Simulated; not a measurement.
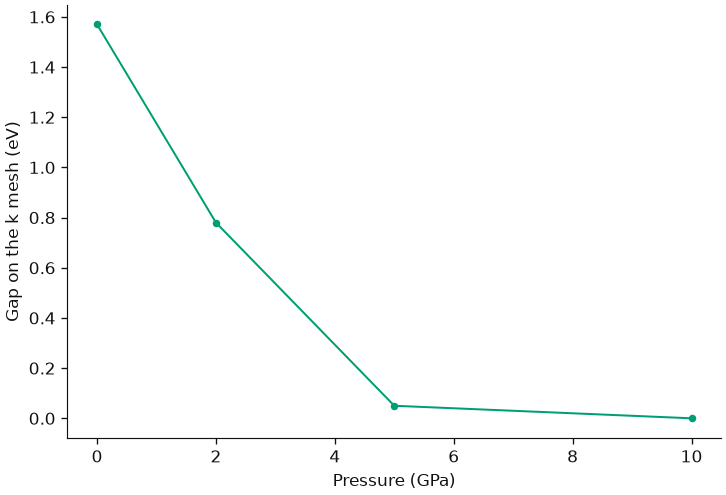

Smallest gap on the k mesh.

System: CdI2-type PtS$_{2}$, space group P-3m1, 3 atoms in the cell; at the first pressure, a = 3.577 Å, c = 6.496 Å (hexagonal axes). Cell and atoms are relaxed at each pressure, in this structure whether or not it stays the stable one. Level of theory: PBE, built-in PAW, no spin polarisation, no spin-orbit coupling, 9×9×5 k mesh, 420 eV cutoff, Fermi-Dirac smearing of 0.05 eV.

Question: How does the gap change along the series?

Answer: The gap falls from 1.57 eV at 0 GPa to 0.05 eV at 5 GPa and closes on the mesh between 5 GPa and 10 GPa.

```
pressure  gap (eV)  volume (Å³/atom)
   0 GPa      1.57             23.99
   2 GPa      0.78             18.80
   5 GPa      0.05             17.10
  10 GPa      none             16.02
```

Spin-orbit coupling is left out, which matters for Pt. Odd divisions of the mesh miss points on the zone boundary, where band edges often lie, so the gap on the mesh can be too wide. LDA, GGA and most meta-GGA functionals understate gaps. This functional lacks dispersion, which binds the layers, so the relaxed spacing across them comes out too large. Gaps under 0.10 eV are within the smearing.

Time and hardware: 4 timed runs behind this (PBE cell relaxation; inputs of 3 atoms) needed 12 to 37 s of wall time each, on 2 threads of Arm Neoverse V1. Launch command: `dft run input.yaml --threads 2 --pin off --max-ram 5632MiB --backend cpu --events-out ev --progress --plain --runs-dir out`. The hosts were shared, so the times are rough. The program was a development build.
